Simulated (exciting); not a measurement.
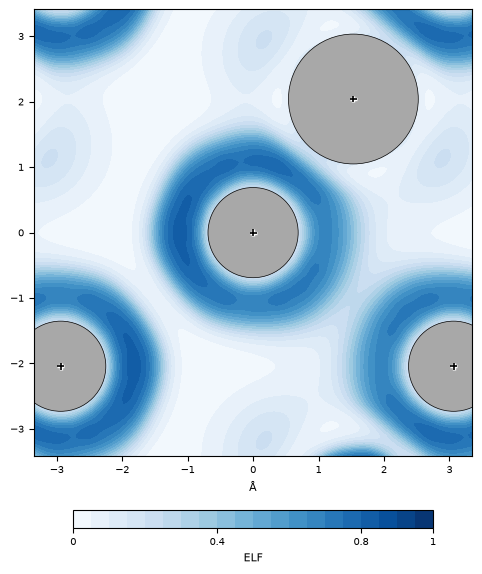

The ELF on a plane through atoms (crosses mark nuclei in the plane; grey discs cover the cores).

Computed with exciting sodium, Kohn-Sham DFT of a periodic cell, PBE, all-electron LAPW+lo, shipped species files.

Candidates:
A. TiSe2, a = 3.54 Å, b = 3.54 Å, c = 6.00 Å, α = 90.00°, β = 90.00°, γ = 120.00°. Space group P-3m1.
B. Ir, a = 3.83 Å, b = 3.83 Å, c = 3.83 Å, α = 90.00°, β = 90.00°, γ = 90.00°. Space group Fm-3m.
C. BN, a = 3.63 Å, b = 3.63 Å, c = 3.63 Å, α = 90.00°, β = 90.00°, γ = 90.00°. Space group F-43m; a cell that goes back to a database of computed crystals (as listed there, or changed since), not necessarily the ambient phase.

### Which system is this?

Candidate A: TiSe2 on the (110) plane of the conventional cell, which holds Se and Ti. Ti–Se (2.55 Å): the ELF peaks at about 0.75 in the valence shell of Se, 1.1 Å from its nucleus, and is about 0.55 at the midpoint.

Wall time of the runs: PBE band structure (2 atoms), 2.8 min; PBE single point (2 runs), 47 s to 12 min each. They ran on one thread of Arm Neoverse V2. Launch command: `OMP_NUM_THREADS=1 exciting_smp`. The times give a sense of scale, and aren't a controlled comparison. The hosts were shared, so the times are rough.
